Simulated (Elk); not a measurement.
# Single-point calculation, with input and output: PtS₂

System: PtS₂ (P-3m1, 3 atoms in the cell).
Method: DFT, LDA (Perdew-Wang), all-electron APW+lo, Dirac cores, scalar-relativistic bands; ground state, no spin polarisation (Elk 11.2.3 (patched build)).

The structure derives from an entry of the Crystallography Open Database. It belongs to a series of runs on one base structure; here: lmaxo = 4.

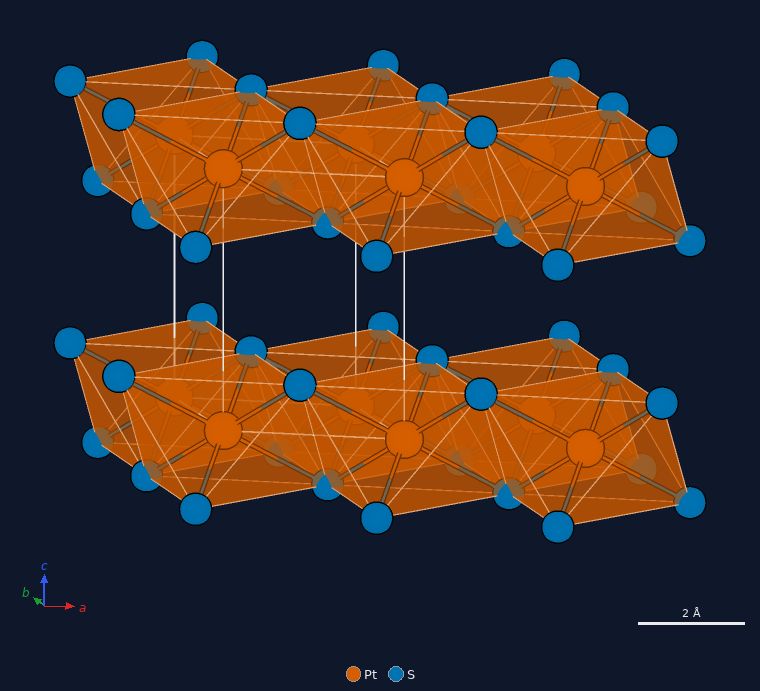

The input geometry (polyhedral view of the cell of the calculation, repeated 2 × 1 × 1, seen slightly off an axis; polyhedra are completed across the faces of the cell).

Key numbers

```json
{"quantity": "outcome", "value": "converged"}
{"quantity": "space group (tolerance 0.01 Å)", "value": "P-3m1 (164)"}
{"quantity": "total energy", "value": "−19232.494999 hartree"}
{"quantity": "Fermi energy", "value": "0.289659 hartree"}
{"quantity": "gap on the k-point mesh", "value": "0.85 eV"}
{"quantity": "hardware", "value": "2 threads of Arm Neoverse V1, 24 GiB of memory available, shared host"}
{"quantity": "wall time", "value": "14 s (CPU time 26 s)"}
{"quantity": "peak memory", "value": "0.07 GiB"}
```

Notes

Settings chosen away from the usual ones: lmaxo = 4. These settings are looser than, or depart from, a standard set-up, so the numbers are not reference values for this system. The program warns: core states of species 1 leak from the muffin-tin; core states of species 2 leak from the muffin-tin. Spin–orbit coupling is left out, which matters for Pt.

The input (elk.in)
```
tasks
  0

xctype
  3

rgkmax
  7.5

gmaxvr
  14.0

lmaxapw
  9

lmaxo
  4

lmaxi
  2

nrmtscf
  1.5

lradstp
  4

nempty
  5

epspot
  1e-06

epsengy
  0.0001

maxscl
  150

swidth
  0.001

sppath
  './'

avec
  6.69567760477 0.00000000000 0.00000000000
  -3.34783880239 5.79862690129 0.00000000000
  0.00000000000 0.00000000000 9.52195199676

atoms
  2
  'Pt.in'
  1
  0.000000000000 0.000000000000 0.000000000000   0.000 0.000 0.000
  'S.in'
  2
  0.333333333333 0.666666666667 0.227000000000   0.000 0.000 0.000
  0.666666666667 0.333333333333 0.773000000000   0.000 0.000 0.000

ngridk
  6 6 4
```

Launched with:
```bash
OMP_NUM_THREADS=2 elk
```

Standard output
```
┌─────────────────────────────────┐
│ Elk code version 11.2.3 started │
└─────────────────────────────────┘

┌──────────────────┐
│ Current task : 0 │
└──────────────────┘

Warning(gndstate): core states of species 1 leak from the muffin-tin :   0.2320658560E-02

Warning(gndstate): core states of species 2 leak from the muffin-tin :   0.1081911511E-02

┌──────────────────┐
│ Elk code stopped │
└──────────────────┘
```

INFO.OUT (set-up, first and last loops)
```
┌─────────────────────────┐
│ Elk code version 11.2.3 │
└─────────────────────────┘

All units are atomic (Hartree, Bohr, etc.)

┌─────────────────────────────────────────────────┐
│ Ground-state run starting from atomic densities │
└─────────────────────────────────────────────────┘

Lattice vectors :
   6.695677605       0.000000000       0.000000000
  -3.347838802       5.798626901       0.000000000
   0.000000000       0.000000000       9.521951997

Reciprocal lattice vectors :
  0.9383942415      0.5417821679      -0.000000000
   0.000000000       1.083564336       0.000000000
   0.000000000      -0.000000000      0.6598631572

Unit cell volume      :    369.6967971
Brillouin zone volume :   0.6709558086

Muffin-tin inner radius fraction :   0.1000000000E-01

Nuclei treated as point charges

Species : 1 (Pt)
 parameters loaded from : Pt.in
 name : platinum
 nuclear charge    :   -78.00000000
 electronic charge :    78.00000000
 atomic mass :    355605.4401
 muffin-tin radius :    2.280000000
 number of radial points in muffin-tin :   1049
 inner part over the whole radius :   0.9993830096E-02
 number on inner part of muffin-tin    :    757
 approximate nuclear radius :   0.1029052813E-03
 number of mesh points to nuclear radius :    415
 atomic positions (lattice), magnetic fields (Cartesian) :
  1 :   0.00000000  0.00000000  0.00000000    0.00000000  0.00000000  0.00000000

Species : 2 (S)
 parameters loaded from : S.in
 name : sulphur
 nuclear charge    :   -16.00000000
 electronic charge :    16.00000000
 atomic mass :    58450.91931
 muffin-tin radius :    1.790000000
 number of radial points in muffin-tin :    597
 inner part over the whole radius :   0.9278065422E-02
 number on inner part of muffin-tin    :    417
 approximate nuclear radius :   0.6195814986E-04
 number of mesh points to nuclear radius :    202
 atomic positions (lattice), magnetic fields (Cartesian) :
  1 :   0.33333333 -0.33333333  0.22700000    0.00000000  0.00000000  0.00000000
  2 :  -0.33333333  0.33333333 -0.22700000    0.00000000  0.00000000  0.00000000

Total number of atoms per unit cell :    3
Total muffin-tin volume :    97.69527961
 ratio of muffin-tin to unit cell volume :   0.2642578469

Spin treatment :
 spin-unpolarised

Number of Bravais lattice symmetries :   24
Number of crystal symmetries         :   12
Crystal has inversion symmetry
Real symmetric eigensolver will be used

k-point grid :      6     6     4
k-point offset :    0.000000000       0.000000000       0.000000000
k-point set is reduced with full crystal symmetry group
Total number of k-points :       24

Muffin-tin radius times maximum |G+k| :    7.500000000
 using average radius
Maximum |G+k| for APW functions       :    3.839590444
Maximum (1/2)|G+k|²                   :    7.371227388
Maximum |G| for potential and density :    14.00000000
Constant for pseudocharge density :    8
 order of it for each species :   13  13
 order of it for pair densities of each species (exact exchange by exxq0 0: 13) :   13   9
Radial integration step length :    4

G-vector grid sizes :     30    30    45
Number of G-vectors :    17101

Maximum angular momentum used for
 APW functions            :    9
 outer part of muffin-tin :    4
 inner part of muffin-tin :    2

Total nuclear charge    :   -110.0000000
Total core charge       :    68.00000000
Total valence charge    :    42.00000000
Total excess charge     :    0.000000000
Total electronic charge :    110.0000000

Effective Wigner radius, rₛ :   0.9292262387

Number of empty states         :     15
Total number of valence states :     37
Total number of core states    :     68

Third-order local-orbitals added for an l without core states : T
Total number of local-orbitals :     68

Exchange-correlation functional :      3     0     0
 Perdew-Wang/Ceperley-Alder, Phys. Rev. B 45, 13244 (1992)
 gradient requirement :    0
 local density approximation (LDA)

Smearing type :    3
 Fermi-Dirac
Smearing width :   0.1000000000E-02
Effective electronic temperature (K) :    315.7750248

Mixing type :    3
 Broyden mixing, J. Phys. A: Math. Gen. 17, L317 (1984)

Kohn-Sham potential initialised from atomic data

┌──────────────────────────────┐
│ Self-consistent loop started │
└──────────────────────────────┘

┌─────────────────┐
│ Loop number : 1 │
└─────────────────┘

Energies :
 Fermi                       :     0.19529719709353
 sum of occupied eigenvalues :     -11781.356574167
 electron kinetic            :      21879.283148337
 core electron kinetic       :      21037.159398867
 Coulomb                     :     -40717.033624665
 Coulomb potential           :     -33166.896058495
 nuclear-nuclear             :     -1387.2067404588
 electron-nuclear            :     -45514.237604733
 Hartree                     :      6184.4107205266
 Madelung                    :     -24133.585595417
 xc potential                :     -493.74366400865
 exchange                    :     -384.59319146144
 correlation                 :     -10.642559128784
 electron entropic           :    -0.22286792404925E-11
 total energy                :     -19232.986226918

Charges :
 core                        :    68.00000000
 valence                     :    42.00000000
 interstitial                :    8.244675085
 muffin-tins (core leakage)
  species : 1 (Pt)
   atom 1                    :    75.02163608     (  0.2568769437E-02)
  species : 2 (S)
   atom 1                    :    13.36684442     (  0.1103117318E-02)
   atom 2                    :    13.36684442     (  0.1103117318E-02)
 total in muffin-tins        :    101.7553249
 total calculated charge     :    109.9933645
 total charge                :    110.0000000
 error                       :   0.6635465261E-02

[... loops left out ...]

┌──────────────────┐
│ Loop number : 15 │
└──────────────────┘

Energies :
 Fermi                       :     0.28965937141903
 sum of occupied eigenvalues :     -11777.775422791
 electron kinetic            :      21891.079987727
 core electron kinetic       :      21038.406079428
 Coulomb                     :     -40727.762507885
 Coulomb potential           :     -33143.677543015
 nuclear-nuclear             :     -1387.2067404588
 electron-nuclear            :     -45559.241201524
 Hartree                     :      6218.6854340977
 Madelung                    :     -24155.923736377
 xc potential                :     -525.17786750400
 exchange                    :     -385.15503925813
 correlation                 :     -10.657439576512
 electron entropic           :    -0.48985115137569E-09
 total energy                :     -19232.494998992

Charges :
 core                        :    68.00000000
 valence                     :    42.00000000
 interstitial                :    7.886832435
 muffin-tins (core leakage)
  species : 1 (Pt)
   atom 1                    :    75.80699646     (  0.2320658560E-02)
  species : 2 (S)
   atom 1                    :    13.15308555     (  0.1081911511E-02)
   atom 2                    :    13.15308555     (  0.1081911511E-02)
 total in muffin-tins        :    102.1131676
 total calculated charge     :    109.9935868
 total charge                :    110.0000000
 error                       :   0.6413190605E-02

┌──────────────────────────────┐
│ Self-consistent loop stopped │
└──────────────────────────────┘

Warning : core states of species 1 leak from the muffin-tin :   0.2320658560E-02

Warning : core states of species 2 leak from the muffin-tin :   0.1081911511E-02

Wrote STATE.OUT
```

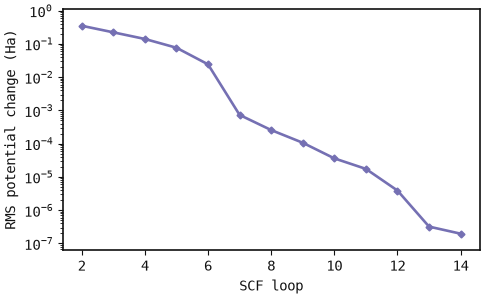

Convergence of the self-consistent field: RMS potential change against the SCF loop. The residual falls at every step.
